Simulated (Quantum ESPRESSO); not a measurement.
Single-point calculation, with input and output: Si

Si (1 atom in the cell), computed with Kohn-Sham DFT of a periodic cell, PBE, SSSP 1.3 efficiency PBE, no spin polarisation (Quantum ESPRESSO 7.5).

The structure derives from a Materials Project entry.

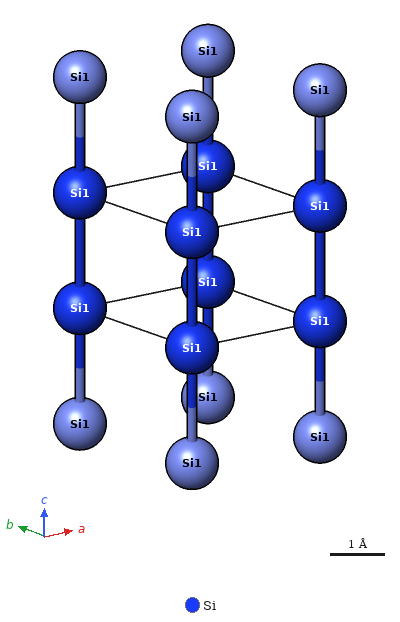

The structure (ball-and-stick view of the cell of the calculation, seen at an oblique angle; neighbours outside the cell are drawn fainter; atoms are numbered from 1 in the order of the input).

### Results in brief

```tsv
quantity	value
outcome	converged
space group (tolerance 0.01 Å)	P6/mmm (191)
electrons treated	4
free energy	−155.0752 eV
Fermi energy	10.186 eV
gap on the k-point mesh	none (metallic)
pressure	3.08 GPa
largest force (length of the vector)	under 0.001 eV/Å
hardware	1 thread of Arm Neoverse V1, 24 GiB of memory available, shared host
wall time	8.6 s
peak memory	0.08 GiB
```

### Input file
```
&CONTROL
  calculation = 'scf'
  prefix = 'pwscf'
  outdir = './tmp'
  pseudo_dir = './pseudo'
  tprnfor = .true.
  tstress = .true.
  disk_io = 'low'
/
&SYSTEM
  ibrav = 0
  celldm(1) = 8
  nat = 1
  ntyp = 1
  ecutwfc = 55
  ecutrho = 440
  nbnd = 7
  occupations = 'smearing'
  smearing = 'fd'
  degauss = 0.00367493
/
&ELECTRONS
  conv_thr = 2d-10
  electron_maxstep = 120
  mixing_beta = 0.5
/
ATOMIC_SPECIES
Si    28.0850 Si.pbe-n-rrkjus_psl.1.0.0.UPF
CELL_PARAMETERS alat
  0.6190135272521   0.0000000000000   0.0000000000000
 -0.3095067636379   0.5360814398846   0.0000000000000
  0.0000000000000   0.0000000000000   0.5825917904211
ATOMIC_POSITIONS crystal
Si     0.0000000000    0.0000000000    0.0000000000
K_POINTS automatic
12 12 11 0 0 0
```

### File pp_density.in
```
&INPUTPP
  prefix = 'pwscf'
  outdir = './tmp'
  filplot = 'density.dat'
  plot_num = 0
/
&PLOT
  nfile = 1
  filepp(1) = 'density.dat'
  iflag = 3
  output_format = 6
  fileout = 'density.cube'
/
```

### File pp_potential.in
```
&INPUTPP
  prefix = 'pwscf'
  outdir = './tmp'
  filplot = 'potential.dat'
  plot_num = 11
/
&PLOT
  nfile = 1
  filepp(1) = 'potential.dat'
  iflag = 3
  output_format = 6
  fileout = 'potential.cube'
/
```

Launch command:
```bash
OMP_NUM_THREADS=1 pw.x -in pw.in > pw.out
OMP_NUM_THREADS=1 pp.x -in pp_density.in > pp_density.out
OMP_NUM_THREADS=1 pp.x -in pp_potential.in > pp_potential.out
```

### Log
```
This program is part of the open-source Quantum ESPRESSO suite
     for quantum simulation of materials; please cite
         "P. Giannozzi et al., J. Phys.:Condens. Matter 21 395502 (2009);
         "P. Giannozzi et al., J. Phys.:Condens. Matter 29 465901 (2017);
         "P. Giannozzi et al., J. Chem. Phys. 152 154105 (2020);
          URL
     in publications or presentations arising from this work. More details at

     Message from routine setup:
     using ibrav=0 with symmetry is DISCOURAGED, use correct ibrav instead

     G-vector sticks info
     --------------------
     sticks:   dense  smooth     PW     G-vecs:    dense   smooth      PW
     Sum         745     367    121                15499     5405    1009

     Using Slab Decomposition

     bravais-lattice index     =            0
     lattice parameter (alat)  =       8.0000  a.u.
     unit-cell volume          =      98.9841 (a.u.)^3
     number of atoms/cell      =            1
     number of atomic types    =            1
     number of electrons       =         4.00
     number of Kohn-Sham states=            7
     kinetic-energy cutoff     =      55.0000  Ry
     charge density cutoff     =     440.0000  Ry
     scf convergence threshold =      2.0E-10
     mixing beta               =       0.5000
     number of iterations used =            8  plain     mixing
     Exchange-correlation= PBE
                           (   1   4   3   4   0   0   0)

     celldm(1)=   8.000000  celldm(2)=   0.000000  celldm(3)=   0.000000
     celldm(4)=   0.000000  celldm(5)=   0.000000  celldm(6)=   0.000000

     crystal axes: (cart. coord. in units of alat)
               a(1) = (   0.619014   0.000000   0.000000 )
               a(2) = (  -0.309507   0.536081   0.000000 )
               a(3) = (   0.000000   0.000000   0.582592 )

     reciprocal axes: (cart. coord. in units 2 pi/alat)
               b(1) = (  1.615474  0.932694 -0.000000 )
               b(2) = (  0.000000  1.865388  0.000000 )
               b(3) = (  0.000000 -0.000000  1.716468 )

     PseudoPot. # 1 for Si read from file:
     Si.pbe-n-rrkjus_psl.1.0.0.UPF
     Pseudo is Ultrasoft + core correction, Zval =  4.0
     Generated using "atomic" code by A. Dal Corso  v.5.1
     Using radial grid of 1141 points,  6 beta functions with:
                l(1) =   0
                l(2) =   0
                l(3) =   1
                l(4) =   1
                l(5) =   2
                l(6) =   2
     Q(r) pseudized with 0 coefficients

     atomic species   valence    mass     pseudopotential
     Si                4.00    28.08500     Si( 1.00)

     24 Sym. Ops., with inversion, found

   Cartesian axes

     site n.     atom                  positions (alat units)
         1        Si     tau(   1) = (   0.0000000   0.0000000   0.0000000  )

     number of k points=   114  Fermi-Dirac smearing, width (Ry)=  0.0037

     Number of k-points >= 100: set verbosity='high' to print them.

     Dense  grid:    15499 G-vectors     FFT dimensions: (  36,  36,  32)

     Smooth grid:     5405 G-vectors     FFT dimensions: (  24,  24,  24)

     Initial potential from superposition of free atoms

     starting charge       3.9994, renormalised to       4.0000
     Starting wfcs are    4 randomized atomic wfcs +    3 random wfcs

     Self-consistent Calculation

     iteration #  1     ecut=    55.00 Ry     beta= 0.50
     Davidson diagonalization with overlap
     ethr =  1.00E-02,  avg # of iterations =  6.2

     Threshold (ethr) on eigenvalues was too large:
     Diagonalizing with lowered threshold

     Davidson diagonalization with overlap
     ethr =  1.18E-04,  avg # of iterations =  2.8

     total energy              =     -11.39776141 Ry
     estimated scf accuracy    <       0.00460314 Ry

     iteration #  2     ecut=    55.00 Ry     beta= 0.50
     Davidson diagonalization with overlap
     ethr =  1.15E-04,  avg # of iterations =  1.0

     total energy              =     -11.39779830 Ry
     estimated scf accuracy    <       0.00108985 Ry

     iteration #  3     ecut=    55.00 Ry     beta= 0.50
     Davidson diagonalization with overlap
     ethr =  2.72E-05,  avg # of iterations =  1.4

     total energy              =     -11.39781734 Ry
     estimated scf accuracy    <       0.00000948 Ry

     iteration #  4     ecut=    55.00 Ry     beta= 0.50
     Davidson diagonalization with overlap
     ethr =  2.37E-07,  avg # of iterations =  3.3

     total energy              =     -11.39781835 Ry
     estimated scf accuracy    <       0.00000012 Ry

     iteration #  5     ecut=    55.00 Ry     beta= 0.50
     Davidson diagonalization with overlap
     ethr =  3.08E-09,  avg # of iterations =  2.0

     total energy              =     -11.39781837 Ry
     estimated scf accuracy    <       0.00000008 Ry

     iteration #  6     ecut=    55.00 Ry     beta= 0.50
     Davidson diagonalization with overlap
     ethr =  1.88E-09,  avg # of iterations =  1.0

     End of self-consistent calculation

     Number of k-points >= 100: set verbosity='high' to print the bands.

     the Fermi energy is    10.1863 ev

!    total energy              =     -11.39781838 Ry
     estimated scf accuracy    <          5.0E-11 Ry
     smearing contrib. (-TS)   =      -0.00022967 Ry
     internal energy E=F+TS    =     -11.39758871 Ry

     The total energy is F=E-TS. E is the sum of the following terms:
     one-electron contribution =       4.61989846 Ry
     hartree contribution      =       0.07579364 Ry
     xc contribution           =      -6.19913088 Ry
     ewald contribution        =      -9.89414993 Ry

     convergence has been achieved in   6 iterations

     Forces acting on atoms (cartesian axes, Ry/au):

     atom    1 type  1   force =     0.00000000    0.00000000    0.00000000

     Total force =     0.000000     Total SCF correction =     0.000000

     Computing stress (Cartesian axis) and pressure

          total   stress  (Ry/bohr**3)                   (kbar)     P=       30.77
   0.00011027   0.00000000  -0.00000000           16.22        0.00       -0.00
   0.00000000   0.00011027  -0.00000000            0.00       16.22       -0.00
   0.00000000   0.00000000   0.00040701            0.00        0.00       59.87

=------------------------------------------------------------------------------=
   JOB DONE.
=------------------------------------------------------------------------------=
```

### File pp_potential.out
```
This program is part of the open-source Quantum ESPRESSO suite
     for quantum simulation of materials; please cite
         "P. Giannozzi et al., J. Phys.:Condens. Matter 21 395502 (2009);
         "P. Giannozzi et al., J. Phys.:Condens. Matter 29 465901 (2017);
         "P. Giannozzi et al., J. Chem. Phys. 152 154105 (2020);
          URL
     in publications or presentations arising from this work. More details at

     ./tmp/pwscf.save/

     IMPORTANT: XC functional enforced from input :
     Exchange-correlation= PBE
                           (   1   4   3   4   0   0   0)
     Any further DFT definition will be discarded
     Please, verify this is what you really want

     G-vector sticks info
     --------------------
     sticks:   dense  smooth     PW     G-vecs:    dense   smooth      PW
     Sum         745     367    121                15499     5405    1009

     Using Slab Decomposition

     Calling punch_plot, plot_num =  11
     Writing data to file  potential.dat
     Reading data from file  potential.dat

     Writing data to be plotted to file potential.cube
     Plot Type: 3D                     Output format: Gaussian cube

=------------------------------------------------------------------------------=
   JOB DONE.
=------------------------------------------------------------------------------=
```

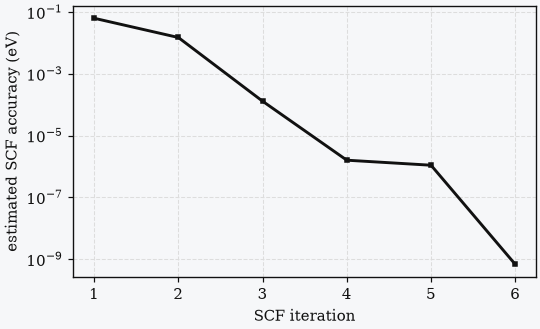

Convergence of the self-consistent field: estimated SCF accuracy against the iteration. The field takes 6 iterations in all.
